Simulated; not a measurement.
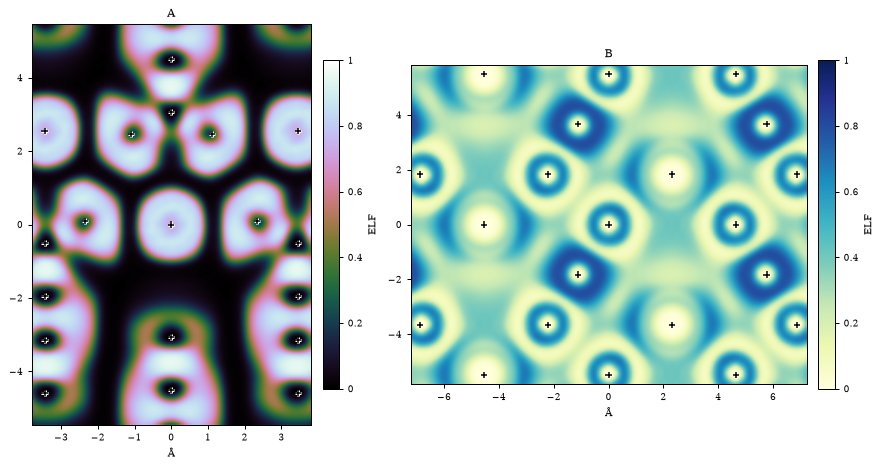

The ELF of 2 systems, each on a plane through atoms (crosses mark nuclei in the plane).

Level of theory: DFT r2SCAN, scalar-relativistic, plane waves, PAW.

System 1: CaC$_{4}$O$_{4}$, the (100) plane of the conventional cell. Space group I4₁/amd; a cell that goes back to a database of computed crystals (as listed there, or changed since), not necessarily the ambient phase.

```
Ca C O
1.0
     6.89895    0.00000    0.00000
     0.00000    6.89895    0.00000
     0.00000    0.00000   10.20946
Ca C O
4 16 16
Cartesian
  0.0000 0.0000 5.1047
  3.4495 3.4495 0.0000
  3.4495 0.0000 2.5524
  0.0000 3.4495 7.6571
  0.0000 0.0000 0.6038
  3.4495 3.4495 5.7085
  0.0000 3.4495 3.1562
  3.4495 0.0000 8.2609
  0.0000 3.4495 1.9486
  3.4495 0.0000 7.0533
  0.0000 0.0000 9.6057
  3.4495 3.4495 4.5009
  0.0000 0.0000 2.0433
  3.4495 3.4495 7.1481
  0.0000 3.4495 4.5957
  3.4495 0.0000 9.7004
  0.0000 3.4495 0.5090
  3.4495 0.0000 5.6138
  0.0000 0.0000 8.1661
  3.4495 3.4495 3.0614
  1.1031 0.0000 2.6428
  4.5526 3.4495 7.7476
  3.4495 1.1031 0.0905
  0.0000 4.5526 5.1952
  0.0000 2.3463 5.1952
  3.4495 5.7958 0.0905
  5.7958 0.0000 2.6428
  2.3463 3.4495 7.7476
  2.3463 0.0000 5.0143
  5.7958 3.4495 10.1190
  3.4495 2.3463 2.4619
  0.0000 5.7958 7.5666
  0.0000 1.1031 7.5666
  3.4495 4.5526 2.4619
  4.5526 0.0000 5.0143
  1.1031 3.4495 10.1190
```

System 2: Ti$_{2}$SnC, the (110) plane of the conventional cell. Space group P6₃/mmc; a cell that goes back to a database of computed crystals (as listed there, or changed since), not necessarily the ambient phase; computed without spin polarisation.

```
CELL_PARAMETERS angstrom
3.16325 0.00000 0.00000
-1.58163 2.73946 0.00000
0.00000 0.00000 13.74482
ATOMIC_POSITIONS crystal
Ti 0.33333 0.66667 0.08079
Ti 0.33333 0.66667 0.41921
Ti 0.66667 0.33333 0.58079
Ti 0.66667 0.33333 0.91921
Sn 0.33333 0.66667 0.75000
Sn 0.66667 0.33333 0.25000
C 0.00000 0.00000 0.00000
C 0.00000 0.00000 0.50000
```

**Which map belongs to which system?**

Panel A is system 1, CaC$_{4}$O$_{4}$: the plane holds Ca, C and O. C–C (1.21 Å): the ELF peaks at about 0.85 between the atoms (inside overlapping PAW spheres, so only a guide): a multiple bond. Panel B is system 2, Ti$_{2}$SnC: the plane holds Ti, Sn and C. Ti–C (2.14 Å): the ELF peaks at about 0.80 in the valence shell of C, 0.7 Å from its nucleus, and is about 0.25 at the midpoint.

Of two timed runs behind this (r2SCAN cell relaxation; inputs of 8 to 18 atoms), the shorter took 4.5 min of wall time and the longer 4.9 min, on 4 threads of AMD EPYC (Zen 3) or Intel Xeon at 2.5 GHz (Skylake/Cascade Lake). Launch command: `dft run input.yaml --threads 4 --pin off --max-ram 10240MiB --backend cpu --events-out ev --progress --plain --runs-dir out`. The hosts were shared, so the times are rough. The program was a development build.
